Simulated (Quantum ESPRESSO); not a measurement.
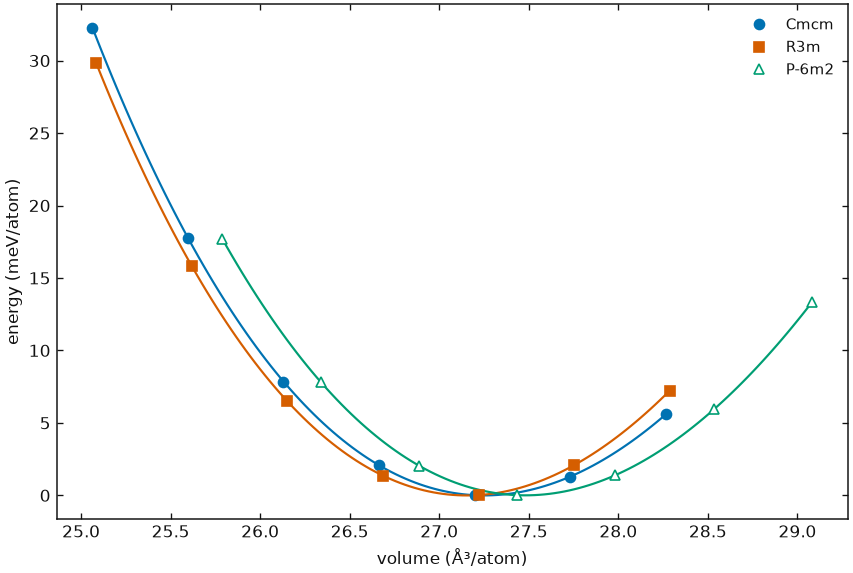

Energy against volume, with one curve for each structure, for PbS. Each energy curve has its own zero, so the curves don't rank the structures.

Settings that differ: Cmcm: k mesh 7×7×6; R3m: k mesh 8×8×8; P-6m2: k mesh 8×8×7.

The fitted equilibrium volumes, smallest first, are R3m 27.154, Cmcm 27.251, P-6m2 27.480 Å³/atom. The fitted bulk moduli, smallest first, are P-6m2 49.7, Cmcm 50.7, R3m 52.7 GPa.

Method: plane-wave DFT, no spin polarisation; energies at scaled volumes of the given cell, shape and fractions fixed, counted from the fit's minimum, third-order Birch-Murnaghan fit (Quantum ESPRESSO 7.5). Level: PBE.

occupations Fermi–Dirac; smearing width 0.05 eV; potentials SSSP 1.3 efficiency PBE; wave cutoff 748.3 eV; density cutoff 5987 eV.

Caveats: spin-orbit coupling left out, heavy elements; the atomic fractions, and in a volume scan the shape, are frozen while scaling, which makes layered, chain and framework solids too stiff.

Cost: 3 timed runs behind this (PBE equation of state; inputs of 2 to 4 atoms) took 5.1 to 15 min of wall time each, on 1 to 2 threads or MPI ranks of Arm Neoverse V1 or Arm Neoverse V2. Launch command of the longest: `OMP_NUM_THREADS=1 mpirun -n 2 pw.x -nk 2 -in pw.in > pw.out`. The hosts were shared with other jobs.
